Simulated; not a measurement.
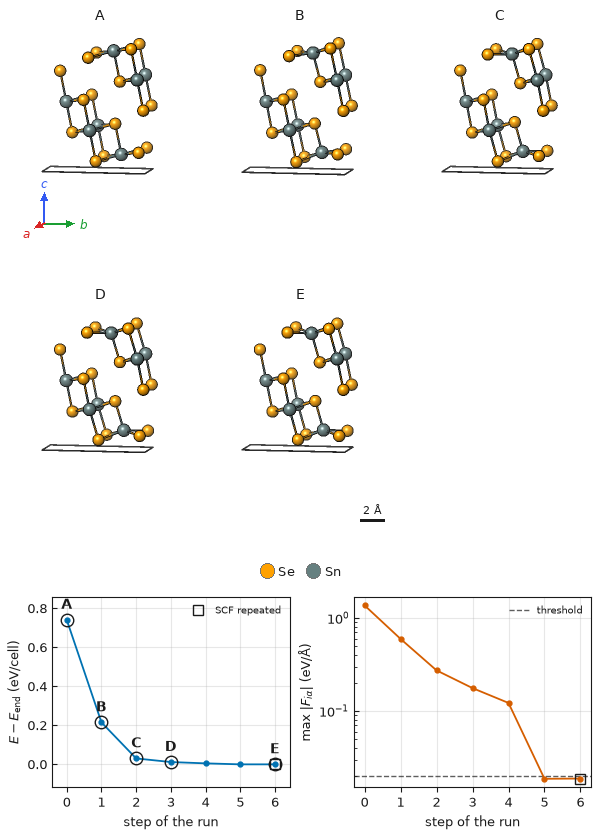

Frames of a relaxation of a slab of composition SnSe$_{2}$ (cut from the P-3m1 phase), marked on the history of the run. Style: ball-and-stick. Shown: the cell of the calculation, outlined in the plane, without the vacuum, slightly off an axis.

Case: (0 1 2) slab, atoms relaxed. The slab is the (0 1 2) face of SnSe2.

Theory: DFT PBEsol, scalar-relativistic, plane waves, PAW. Settings: plane-wave cutoff 420 eV; k-point mesh 9 × 4 × 1; occupations gaussian; smearing width 0.05 eV; no spin polarisation; dipole correction; atoms relaxed in a fixed cell; force threshold 0.02 eV/Å; at most 60 steps.

Question: Describe the path.

Answer: The largest moves relative to the structure's centre, 0.36 Å, are those of Se atoms. By element the largest moves are Se 0.36 Å, Sn 0.36 Å. The cell doesn't change. Some distances before and after: Se–Sn 2.716 → 2.603 Å, Se–Sn 2.716 → 2.763 Å, Se–Sn 2.716 → 2.743 Å, Se–Sn 2.716 → 2.702 Å. Among the angles between lasting bonds that change: Se–Sn–Se 180.0° → 160.5°, Se–Sn–Se 89.3° → 106.2°, Se–Sn–Se 89.3° → 94.4°. After 5 accepted moves (6 points after the start) the energy has fallen by 0.741 eV per cell of the calculation. Largest force component: 1.4 eV/Å at the start, 0.019 eV/Å at the end. 1 step only repeated the SCF at the same geometry. The run may lie on a higher electronic state than the lowest, so the end point isn't shown to be the ground-state structure. From step 0 to 1: Sn atoms move most (0.19 Å), energy −0.526 eV per cell of the calculation. From step 1 to 2: Se atoms move most (0.18 Å), energy −0.185 eV per cell of the calculation. From step 2 to 3: Se atoms move most (0.10 Å), energy −18.5 meV per cell of the calculation. From step 3 to 6: Se atoms move most (0.05 Å), energy −11.8 meV per cell of the calculation.

```
step  E − E(0), meV/atom  largest force component, eV/Å                         note
   0                0.00                         1.3669                             
   1              -35.05                         0.5966                             
   2              -47.38                         0.2738                             
   3              -48.61                         0.1766                             
   4              -49.06                         0.1223                             
   5              -49.40                         0.0187                             
   6              -49.40                         0.0188  same geometry, SCF repeated
```

Time and hardware: the PBEsol relaxation behind this (15 atoms in its input) took 7.4 min (wall time) on 2 threads of Intel Xeon 6975P-C (Granite Rapids), with a peak memory of 2.4 GiB. Command: `dft run input.yaml --threads 2 --pin off --max-ram 5120MiB --backend cpu --events-out ev --progress --plain --runs-dir out`. The host was shared, and the program was a development build.
